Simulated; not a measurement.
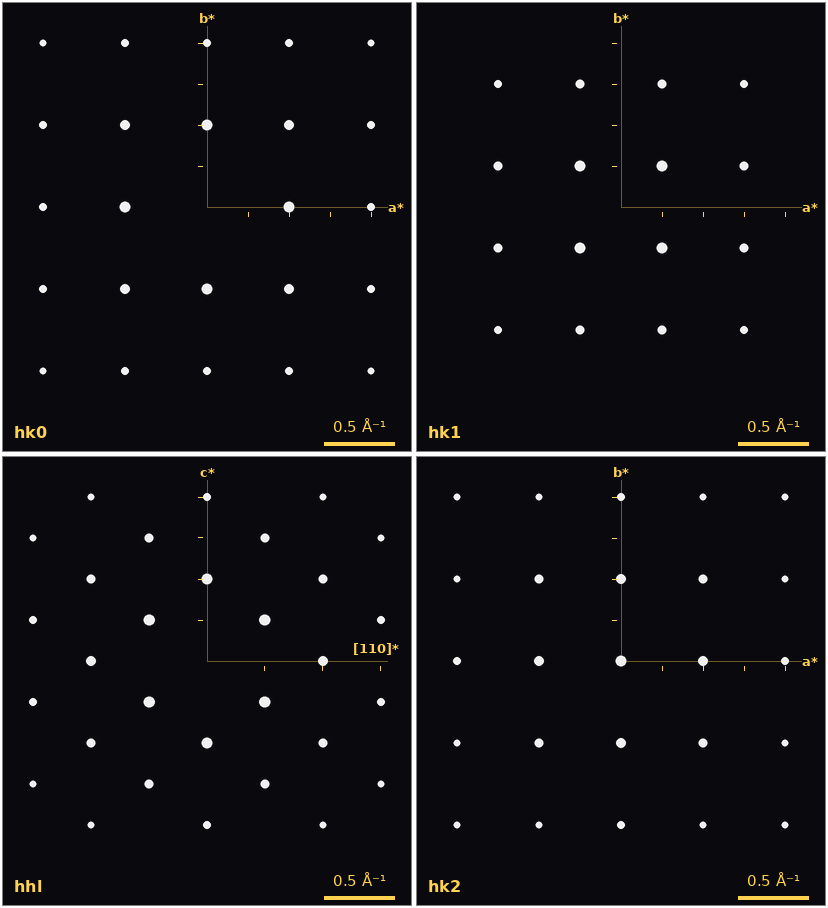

Four undistorted layers of reciprocal space, calculated for a single crystal (X-rays, kinematic |F|², B = 0.5 Å²). Tick marks count the reciprocal lattice steps of the conventional cell along each axis.

The compound is Fe. Structure: coordinates from a relaxation with the program, DFT PBEsol, scalar-relativistic, plane waves, PAW.

> Read the reciprocal cell and give the direct cell.

a* = 0.294, b* = 0.294, c* = 0.294 Å⁻¹; the cell is cubic with a = 3.41 Å.

> Which reflection conditions do the layers show?

Reflections are present only under these conditions. hkl: h + k = 2n, h + l = 2n; hk0: h = 2n, k = 2n; hhl: h + l = 2n; h00: h = 2n. The lattice is face-centred (F).

> Which space groups fit?

The intensities have Laue symmetry m-3m (the hk0 layer shows 4mm, hk1 shows 4mm). With these conditions the candidates are F432 (No. 209), F-43m (No. 216), Fm-3m (No. 225). Diffraction geometry alone does not choose among them; the structure has Fm-3m.

Time and hardware: the PBEsol cell relaxation behind this took 11 s on one thread (processor not recorded). The program was a development build.
